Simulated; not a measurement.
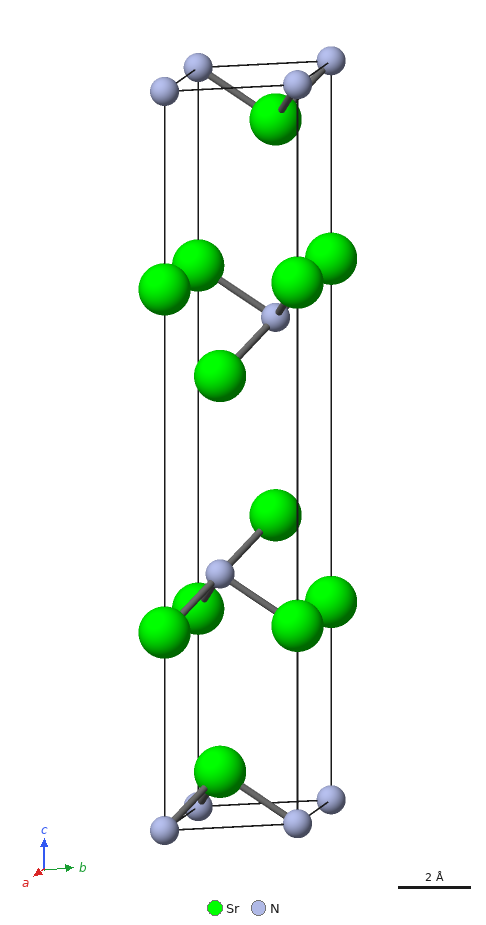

The figure gives a ball-and-stick picture of the atoms, viewed slightly off an axis. The box is the conventional unit cell; atoms on or close to its faces, edges and corners are drawn wherever they repeat. Cell: a = 3.85 Å, b = 3.85 Å, c = 20.91 Å, α = 90.00°, β = 90.00°, γ = 120.00°.

The cell started as a structure as deposited in the Crystallography Open Database. Earlier steps of the study may have refined or changed the cell and positions. It went into a calculation with the program.

**Characterise what is shown.**

The solid is Sr2N. It takes space group R-3m (No. 166) on a rhombohedral (trigonal R) lattice. Atoms per cell: 9 (6 Sr, 3 N). Each Sr atom is coordinated by three N in a trigonal pyramidal arrangement at about 2.6 Å. The N atoms are each bonded to six Sr in a distorted octahedral arrangement at about 2.6 Å. The contacts within bonding distance build Sr2N layers parallel to (001).

Level of theory: DFT PBE, scalar-relativistic, plane waves, PAW. Settings were wavefunction cutoff 420 eV, k-points about 0.16 Å⁻¹ apart, Gaussian smearing of 0.1 eV, no spin polarisation.

**Is it conducting or gapped at this level?**

No gap: in this calculation bands cross the Fermi level.

**How are the electrons shared out in a Bader analysis?**

Sr +0.97 e; N -1.94 e.

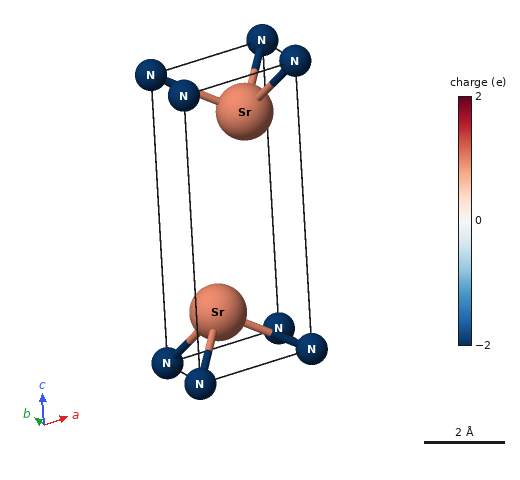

The atoms coloured by those charges. The run's cell of 3 atoms is drawn in a reduced setting, so axes and origin can differ from the first picture.

**Is this an equilibrium geometry for the method given?**

Yes. All forces vanish to within 0.01 eV/Å. The pressure is 0.0 GPa, close to zero.

Time and hardware: the PBE single point behind this (3 atoms in its input) took 67 s (wall time) on one thread (processor not recorded). The program was a development build.
